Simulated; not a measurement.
# Pt (Fm-3m): a series of runs

One crystal, Pt, is run at these levels: PBEsol; tasks: single point.

Program: an electronic-structure code. These are calculated values, not measurements. Logs are shortened: lines on timing, memory, paths and dates and some standing lists are left out, and cuts for length are marked.

**1. The undisturbed crystal**

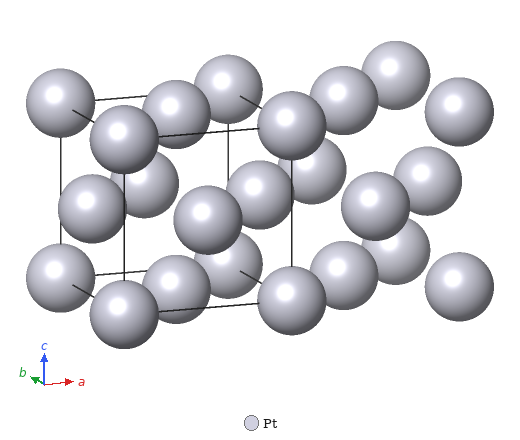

The structure, seen slightly off an axis (platinum light grey).

**2. Single point, PBEsol, 15.08 Å³/atom (strain_z_fixed_volume = -0.04)**

File input.yaml:

```yaml
crystal:
  lattice:
    - [0.0, 2.0013351819, 1.882464]
    - [2.0013351819, 0.0, 1.882464]
    - [2.0013351819, 2.0013351819, 0.0]
  atoms:
    - { symbol: Pt, position: [0.0, 0.0, 0.0] }
kpoints:
  mp_grid: { grid: [12, 12, 12] }
scf:
  occupations: { method: fermi_dirac, width: 0.05 }
hamiltonian:
  xc: pbesol
  pseudopotentials: { kind: all_electron, lapw: { basis_error: 0.001 } }
output:
  forces: true
  stress: true
  eigenvalues: true
```

Potentials or basis: all-electron LAPW, scalar-relativistic.

Run with:

```
$ dft run input.yaml --threads 1 --pin off --max-ram 3072MiB --backend cpu --events-out ev --progress --plain --runs-dir out
```

The program printed:

```text
Warning: RAYON_NUM_THREADS=1 ignored (pool sized by the plan → 1); use --threads N
LAPW: plane waves up to 8.514 Å⁻¹, error target 1.0e-3 eV per atom; small_component_spin mean_spin; Pt in spheres of 1.374 Å, 42 of its electrons in bands, Dirac shells [] (how accurate: hamiltonian.pseudopotentials.lapw.basis_error, Limitations)
Engine: dft, aarch64-unknown-linux-gnu
Pseudopotentials: kind: all_electron
Pseudopotential: Pt, LAPW, valence charge 42, lapw/all_electron/scalar/gaussian/Pt, Koelling and Harmon's equation, gaussian nucleus
Functional definition: PBEsol
  exchange = pbesol_x
  correlation = pbesol_c
Crystal: 1 atoms, lattice volume = 15.080 Å³
Basis set: ecut = 276.1684812768616 eV, 161 PW (Γ), FFT grids on a1, a2, −a2+a3, exchange–correlation at level 2
Bands: 26, of which v1, the nominal top of the filled ones, is band 21 counted from 1 (20 counted from 0)
Symmetry: 16 space group operations
Space group: I4/mmm (ITA 139), of the structure as read, at distance tolerance 2.5e-5 Å
k-points: 163 of 1728
Non-local potential: Pt, projectors of the file, none
Initial density: superposition of atomic densities (chi_scale 0.1, normalization cell)
Initial wavefunctions: plane waves of lowest kinetic energy (no species holds an atomic orbital)
Functional: x = pbesol(κ = 0.804, μ = 0.12345679012345678), c = pbesol(β = 0.046)
iter 1 solved again at ethr=2.23e-4 eV; its pass at ethr=1.00e-1 eV (dr2=9.35e-2 eV) is discarded
SCF iter   1: F=—  HF=-500818.538381 eV  |F-HF|=—  |Δ(HF+E_count)|=         —  Δρ=3.41e-2  dr2=9.38e-2  ethr=2.23e-4  ⟨swp⟩=2.9  Hψ=26798  notcnv=0
preconditioner: auto → Kerker (q_TF=auto, 3.236 Å⁻¹)  [metal: Δε(μ)=0.004 eV  Ē_g=15.842 eV  σ=0.050 eV  W_gap=0.02  n_scr=12 (ndim 8)  ℏωp=30.2 eV  f_vac=0.004  D(μ)=1.68/eV (n_scr^D=18)]
iter 2 solved again at ethr=2.06e-5 eV; its pass at ethr=2.23e-4 eV (dr2=8.67e-3 eV) is discarded
SCF iter   2: F=—  HF=-500818.174551 eV  |F-HF|=—  |Δ(HF+E_count)|=   3.64e-1  Δρ=8.62e-3  dr2=8.67e-3  ethr=2.06e-5  ⟨swp⟩=2.0  Hψ=21771  notcnv=0
SCF iter   3: F=—  HF=-500818.153387 eV  |F-HF|=—  |Δ(HF+E_count)|=         —  Δρ=8.37e-3  dr2=8.36e-3  ethr=2.06e-5  ⟨swp⟩=2.0  Hψ=12271  notcnv=0
the basis was enlarged: its passes take 636.9 KiB over the memory plan, 1 of 1 planned eigensolver slots
SCF iter   4: F=—  HF=-500818.151104 eV  |F-HF|=—  |Δ(HF+E_count)|=   2.28e-3  Δρ=5.14e-3  dr2=3.64e-3  ethr=1.99e-5  ⟨swp⟩=2.0  Hψ=11697  notcnv=0
SCF iter   5: F=—  HF=-500818.150675 eV  |F-HF|=—  |Δ(HF+E_count)|=   4.29e-4  Δρ=2.22e-3  dr2=8.05e-4  ethr=8.67e-6  ⟨swp⟩=2.0  Hψ=12046  notcnv=0
SCF iter   6: F=—  HF=-500818.150741 eV  |F-HF|=—  |Δ(HF+E_count)|=   6.56e-5  Δρ=3.56e-4  dr2=1.91e-5  ethr=1.92e-6  ⟨swp⟩=2.0  Hψ=12269  notcnv=0
SCF iter   7: F=—  HF=-500818.150738 eV  |F-HF|=—  |Δ(HF+E_count)|=   3.00e-6  Δρ=8.05e-5  dr2=6.38e-7  ethr=4.55e-8  ⟨swp⟩=2.0  Hψ=12271  notcnv=0
SCF iter   8: F=-500818.150737 eV  HF=-500818.150738 eV  |F-HF|=3.99e-8  |Δ(HF+E_count)|=   1.12e-7  Δρ=2.08e-5  dr2=5.01e-8  ethr=1.52e-9  ⟨swp⟩=2.0  Hψ=12271  notcnv=0
SCF 1 converged in 8 iterations: F = -500818.150737 eV  dr2 = 5.01e-8
SCF converged after 8 iterations
Free energy (F): -500818.150737 eV
Harris-Foulkes:  -500818.150738 eV  (|F-HF|=3.99e-8)
Internal energy: -500818.136603 eV  (E = F + TS)
E sigma→0 (E₀):  -500818.143670 eV
Entropy (-TS):   -0.014134 eV (-14.134 meV/atom)
Fermi energy:    28.720097 eV
--- Per-component energies (eV) ---
  E_band       = -3313.001639
  E_kinetic    = 568677.716166
  E_xc         = -9553.592960
  E_electrostatic = -1059942.259809  (all electrons and nuclei)
  E_smearing   = -0.014134  (= −TS)
  E_closure    = 0.000000  (closes the sum)
  E_atoms      = -500811.181748  (free atoms, spherical and without spin; not in F)
  Σ components = -500818.150737   (vs F -500818.150737, Δ=0.00e0)
  Basis errors (estimates in eV, not in F): energy 2.4e-4 per atom: plane waves 2.0e-4 (1.0e-4 summed), levels above the bands 9.6e-181, relativity 6.9e-8, radial functions 3.6e-5, core shells 1.4e-7; eigenvalues (radial functions only) 5.2e-6; not estimated: angular momenta, meshes, grids; target (lapw.basis_error) 1.0e-3; muffin-tin radii Pt 1.374 Å
--- Forces (eV/Å), atoms counted from 1 ---
  atom   1  Pt     0.00000000     0.00000000    -0.00000000
  max |Σ_I F_I| component: 1.48e-31 eV/Å
--- Stress (GPa, compression-positive) ---
       -1.833130       0.000000      -0.000000
        0.000000      -1.833130      -0.000000
       -0.000000      -0.000000       2.329024
  P = ⅓ Tr σ = -0.4457 GPa (-4.457 kbar)
--- Band table (eV; the first three rows and the last of 163) ---
  k-point 0: bands = ["-274.3939", "-274.3939", "-274.3681", "-274.3521", "-274.3458", "-69.8222", "-38.3521", "-38.3362", "-38.3193", "-38.3193", "-38.3035", "-38.3008", "-38.3008", "-23.7708", "-23.7699", "-23.7699", "18.4114", "24.6965", "24.6965", "25.3930", "26.6630", "27.4666", "43.3273", "47.6735", "47.6735", "49.3334"]
  k-point 1: bands = ["-274.3939", "-274.3939", "-274.3681", "-274.3521", "-274.3458", "-69.8200", "-38.3520", "-38.3363", "-38.3194", "-38.3193", "-38.3034", "-38.3009", "-38.3007", "-23.8031", "-23.7761", "-23.7736", "18.6907", "24.6580", "24.8021", "25.4151", "26.6314", "27.3856", "43.7493", "46.7999", "48.0919", "49.2656"]
  k-point 2: bands = ["-274.3939", "-274.3939", "-274.3681", "-274.3521", "-274.3458", "-69.8138", "-38.3516", "-38.3369", "-38.3197", "-38.3194", "-38.3033", "-38.3010", "-38.3005", "-23.8924", "-23.7930", "-23.7821", "19.4650", "24.5101", "24.9875", "25.5519", "26.6876", "27.2552", "44.5744", "44.7226", "49.2672", "50.2851"]
  k-point 162: bands = ["-274.3939", "-274.3939", "-274.3681", "-274.3521", "-274.3458", "-69.7715", "-38.3491", "-38.3413", "-38.3210", "-38.3210", "-38.3028", "-38.2999", "-38.2999", "-24.2317", "-23.9860", "-23.9860", "21.6572", "22.0520", "28.7273", "29.2413", "29.2413", "31.2466", "38.6284", "39.3115", "39.3115", "48.2163"]
```

It took 16 s on 1 thread of Arm Neoverse V2, shared host; peak memory 0.38 GiB.

What came out:

| Property | Result |
| --- | --- |
| Free energy | -500818.1507 eV |
| Pressure | -0.4 GPa |
| Band gap on the k mesh | none (metal or under the smearing width) |

**3. Single point, PBEsol, 15.08 Å³/atom (strain_z_fixed_volume = -0.02)**

input.yaml: that of step 2 with these lines changed.

```diff
@@ -2,5 +2,5 @@
   lattice:
-    - [0.0, 2.0013351819, 1.882464]
-    - [2.0013351819, 0.0, 1.882464]
-    - [2.0013351819, 2.0013351819, 0.0]
+    - [0.0, 1.9808081246, 1.921682]
+    - [1.9808081246, 0.0, 1.921682]
+    - [1.9808081246, 1.9808081246, 0.0]
   atoms:
```

Potentials or basis: all-electron LAPW, scalar-relativistic.

Run with:

```
$ dft run input.yaml --threads 1 --pin off --max-ram 3072MiB --backend cpu --events-out ev --progress --plain --runs-dir out
```

Wall time 16 s (1 thread of Arm Neoverse V2, shared host); peak memory 0.38 GiB.

The run converged. Its results:

| Quantity | Value |
| --- | --- |
| Free energy | -500818.1568 eV |
| Pressure | -0.6 GPa |
| Band gap on the k mesh | none (metal or under the smearing width) |
